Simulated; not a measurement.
**A series of single points on Si**

System: Si (Fmmm, 1 atom in the cell).
Method: DFT LDA, scalar-relativistic, plane waves, PAW, no spin polarisation.

The 7 runs differ only in the geometry, by a strain of the cell at fixed fractional positions. Against run 4, the strain is εxx = −0.03 η, εxy = η and εyy = −0.03 η. The structure derives from a Materials Project entry.

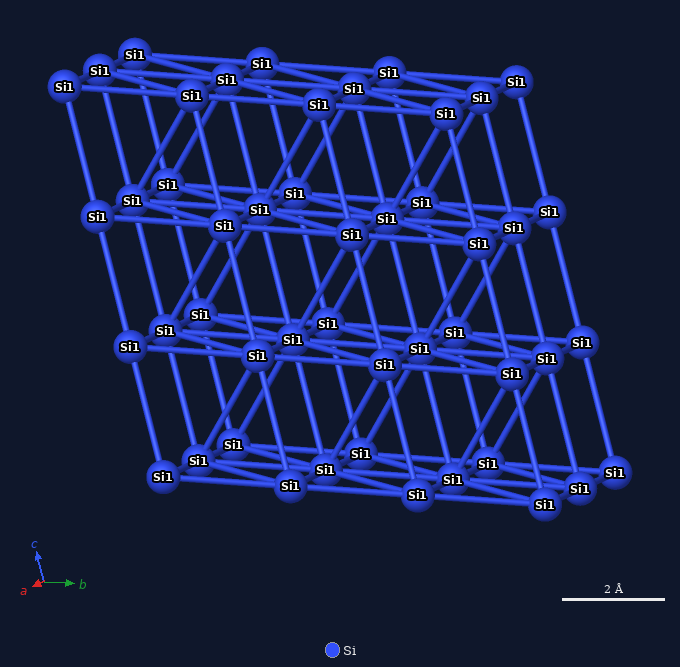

Figure 1. The structure of run 4 (ball-and-stick view of the cell of the calculation, repeated 2 × 3 × 3, seen at an oblique angle; atoms are numbered from 1 in the order of the input).

**Input of run 4**
```yaml
crystal:
  lattice:
    - [-1.5811986205, 1.5811986205, 1.32032985]
    - [1.5811986205, -1.5811986205, 1.32032985]
    - [1.6726312395, 1.6726312395, -1.32032985]
  atoms:
    - { symbol: Si, position: [0.0, 0.0, 0.0] }
basis:
  ecutwfc: 420
kpoints:
  mp_grid: { grid: [22, 22, 22] }
hamiltonian:
  xc: lda
scf:
  occupations: { method: gaussian, width: 0.15 }
output:
  forces: true
  stress: true
  eigenvalues: true
```

Command:
```bash
dft run input.yaml --threads 1 --pin off --max-ram 2560MiB --backend cpu --events-out ev --progress --plain --runs-dir out
```

Lattice vectors (Å) and fractional positions of run 4:
```
  -1.581199    1.581199    1.320330
   1.581199   -1.581199    1.320330
   1.672631    1.672631   -1.320330
Si  0.000000  0.000000  0.000000
```

Run 2 differs from it as follows:
```diff
-    - [-1.5811986205, 1.5811986205, 1.32032985]
-    - [1.5811986205, -1.5811986205, 1.32032985]
-    - [1.6726312395, 1.6726312395, -1.32032985]
+    - [-1.6117032754, 1.6117032754, 1.32032985]
+    - [1.6117032754, -1.6117032754, 1.32032985]
+    - [1.6421265846, 1.6421265846, -1.32032985]
```

**Results, with one run withheld**

```csv
run,strain parameter η (%),"free energy per atom, from the lowest run given (meV)",pressure (GPa)
1,−6.5652,9.84,0.39
2,−1.8765,?,?
3,−0.9357,0.00,−0.15
4,0.0000,4.24,0.06
5,1.8765,16.80,0.76
6,2.8172,24.80,1.22
7,3.7530,34.30,1.78
```

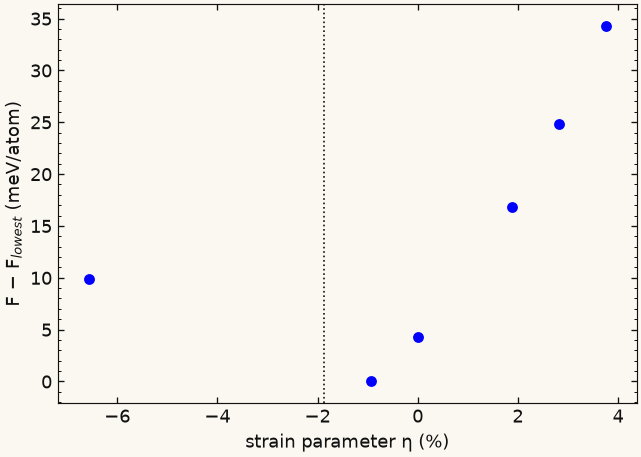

Figure 2. Free energy per atom of the runs given; the dotted line marks run 2.

What should run 2 give?

A cubic polynomial in the coordinate, fitted to the 6 runs given, misses them by at most 0.13 meV per atom. With x = η − 0.1576, it reads F = 5.0422 + 5.4726 x + 0.80093 x² − 0.017736 x³ (meV per atom). At run 2 it gives −2.63 meV per atom, and the run itself gives −3.31. The fit has its minimum at η = −2.9401 %.

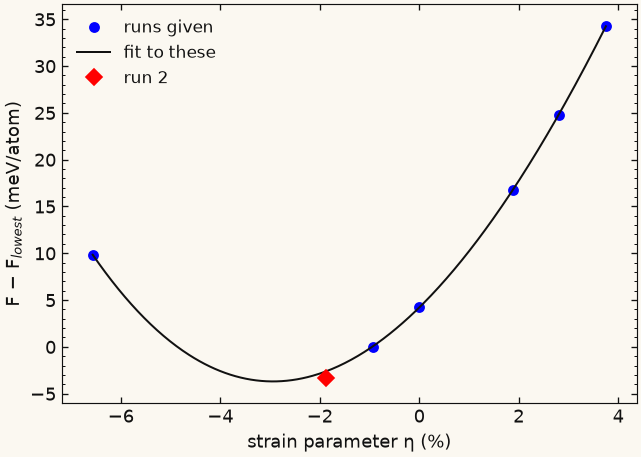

Figure 3. The fit and the withheld run.

**Output, shortened to warnings, some set-up lines, iterations and results (run 2)**
```
Basis set: ecut = 420 eV, 273 PW (Γ)
Symmetry: 8 space group operations
k-points: 1530 of 10648
Initial density: superposition of atomic densities (neutral atoms: chi_scale 0, normalization atom), corrected by the library's trained network
[...]
SCF iter   1: F=—  HF=-608.256222 eV  |F-HF|=—  |Δ(HF+E_count)|=         —  Δρ=4.07e-3  dr2=1.80e-3  ethr=1.77e-3  ⟨swp⟩=5.0  Hψ=86341  notcnv=0
SCF iter   2: F=—  HF=-608.255547 eV  |F-HF|=—  |Δ(HF+E_count)|=   6.76e-4  Δρ=1.66e-3  dr2=2.61e-4  ethr=4.50e-5  ⟨swp⟩=1.1  Hψ=21543  notcnv=0
SCF iter   3: F=—  HF=-608.255440 eV  |F-HF|=—  |Δ(HF+E_count)|=   1.07e-4  Δρ=1.46e-4  dr2=9.56e-7  ethr=6.54e-6  ⟨swp⟩=2.0  Hψ=11945  notcnv=0
SCF iter   4: F=—  HF=-608.255441 eV  |F-HF|=—  |Δ(HF+E_count)|=   7.31e-7  Δρ=1.89e-5  dr2=4.63e-8  ethr=2.39e-8  ⟨swp⟩=2.0  Hψ=11989  notcnv=0
SCF iter   5: F=-608.255441 eV  HF=-608.255441 eV  |F-HF|=2.01e-9  |Δ(HF+E_count)|=   1.78e-8  Δρ=5.69e-6  dr2=4.07e-9  ethr=1.16e-9  ⟨swp⟩=1.0  Hψ=8921  notcnv=0
SCF iter   6: F=-608.255441 eV  HF=-608.255441 eV  |F-HF|=1.93e-12  |Δ(HF+E_count)|=   1.66e-9  Δρ=1.85e-7  dr2=4.53e-12  ethr=1.02e-10  ⟨swp⟩=1.6  Hψ=29153  notcnv=0
SCF 1 converged in 6 iterations: F = -608.255441 eV  dr2 = 4.53e-12
SCF converged after 6 iterations
Free energy (F): -608.255441 eV
Harris-Foulkes:  -608.255441 eV  (|F-HF|=1.93e-12)
Internal energy: -608.250637 eV  (E = F + TS)
E sigma→0 (E₀):  -608.253039 eV
Entropy (-TS):   -0.004804 eV (-4.804 meV/atom)
Fermi energy:    10.936300 eV
--- Per-component energies (eV) ---
  E_band       = 20.582753
  E_kinetic    = 42.117814
  E_local      = 2.099942  (includes V_loc(G=0)·N_el)
  E_nonlocal   = 26.490556
  E_hartree    = 0.515654
  E_xc         = -56.111959
  E_vxc        = -48.793348  (∫ρ·V_xc dr)
  E_paw        = -485.579724  (= ΣΔE_a)
  E_vpaw       = -2.363527  (= ΣTr[D̂ρ^β])
  E_aug_tail   = 0.000006  (compensation charges beyond the density's cutoff)
  E_ewald      = -137.867257
  E_core_change = 0.084331  (= ΣΔE_core)
  E_smearing   = -0.004804  (= −TS)
  E_closure    = 0.000000  (closes the sum)
  Σ components = -608.255441   (vs F -608.255441, Δ=0.00e0)
--- Forces (eV/Å), atoms counted from 1 ---
  atom   1  Si     0.00000000     0.00000000     0.00000000
  max |Σ_I F_I| component: 3.94e-31 eV/Å
--- Stress (GPa, compression-positive) ---
        0.012559      -1.470569       0.000000
       -1.470569       0.012559       0.000000
        0.000000       0.000000      -0.771508
  P = ⅓ Tr σ = -0.2488 GPa (-2.488 kbar)
```

Cost: 7 timed runs behind this (LDA single point) took 14 to 17 s of wall time each (median 15 s), on one thread of Intel Xeon at 2.7 GHz. The hosts were shared, and the program was a development build.
